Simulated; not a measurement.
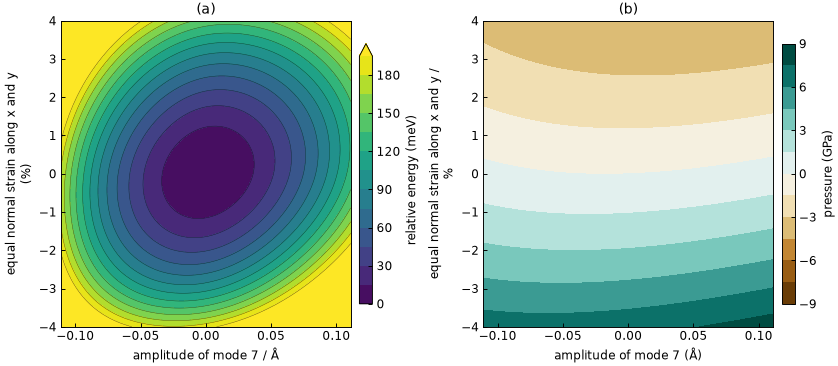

Ga2AsP (R3m, No. 160; 4 atoms in the cell). The energy is mapped over a normal mode and a strain (zone-centre modes of the 4-atom cell of this scan). Coordinates scanned: (1) amplitude of mode 7 (240 cm⁻¹), largest displacement in the unstrained cell; (2) equal normal strain along x and y. Nothing is relaxed (the pattern is fixed in fractional coordinates). The grid has 5 × 5 points. Points are written as (first, second). All energies are given in meV per cell relative to the lowest grid point. Method: DFT PBE, scalar-relativistic, plane waves, PAW. Settings: cutoff 420 eV, k-mesh 9×9×9, gaussian smearing 0.05 eV, no spin polarisation.

Panel (a) is the energy and panel (b) the computed pressure on the same grid.

In the figure: filled contours, one colour for all values above the top of the scale. Between grid points the surface is interpolated.

**How does the pressure vary over the map, and what is it at the lowest grid point?**

It runs from −4.3 GPa at (0.000 Å, 4 %) to 8.3 GPa at (0.111 Å, −4 %). At the lowest grid point, (0.000 Å, 0 %), it is 0.0 GPa.

PAW datasets: the set soft_1.

The run behind this (4 atoms in its input) took 5.3 min on one thread of Intel Xeon Platinum 8488C (Sapphire Rapids). The command was `dft run input.yaml --threads 1 --pin off --max-ram 2048MiB --backend cpu --events-out ev --progress --plain --runs-dir out`. The host was shared, and the program was a development build.
